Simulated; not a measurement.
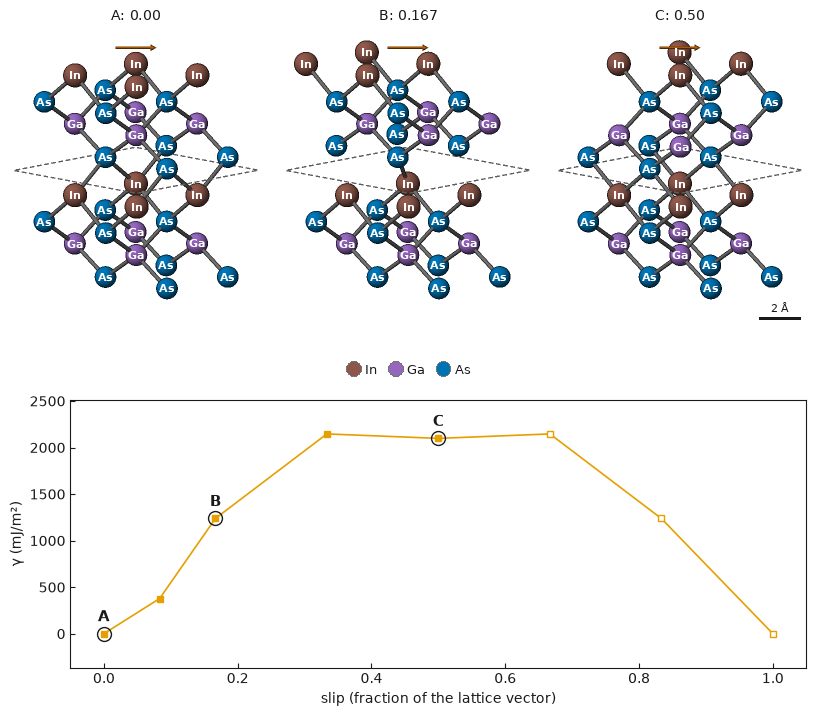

Energy scan for crystalline InGaAs2 (P-4m2), in which the crystal above a cut along the (0 0 1) plane of the conventional cell (between a plane of In below and one of As above, 1.60 Å apart) is slid rigidly by fractions of an in-plane lattice vector 5.98 Å long (a generalised stacking fault). One cut stands in each cell, which starts 11.9 Å high; nothing is relaxed, and the dashed outline marks the cut, the arrow on top the direction of slip. The lettered frames are marked on the plot. Hollow markers are points alike by symmetry, not computed again. The picture is a ball-and-stick view of the layers on both sides of the cut, seen from the side, nearly along the cut plane.

All numbers below come from DFT PBEsol, scalar-relativistic, plane waves, PAW. (plane-wave cutoff 420 eV; k-point mesh 11 × 11 × 4; occupations gaussian; smearing width 0.15 eV; no spin polarisation). Energies (free energies at the smearing named) are counted from the cell as listed in its source, which wasn't relaxed.

Describe the profile.

The curve starts and ends at zero, since a full lattice vector restores the crystal. Its highest computed point is 2146 mJ/m² at slip 0.333 and 0.667. The points are too sparse to place its extrema closely. Relaxation across the fault would lower the values.

The computed points:

| slip (fraction of the lattice vector) | γ (mJ/m²) |
| --- | --- |
| 0.000 | 0 |
| 0.083 | 378 |
| 0.167 | 1238 |
| 0.333 | 2146 |
| 0.500 | 2098 |
| 0.667 | 2146 |
| 0.833 | 1238 |
| 1.000 | 0 |

Points that are alike by symmetry were computed once.

Timing: 5 of the runs behind this (PBEsol single point; inputs of 8 atoms) needed 48 s to 3.1 min of wall time each (median 2.9 min), on 2 threads of Arm Neoverse V1. Launch command: `dft run input.yaml --threads 2 --pin off --max-ram 5120MiB --backend cpu --events-out ev --progress --plain --runs-dir out`. The hosts were shared with other jobs. The program was a development build.
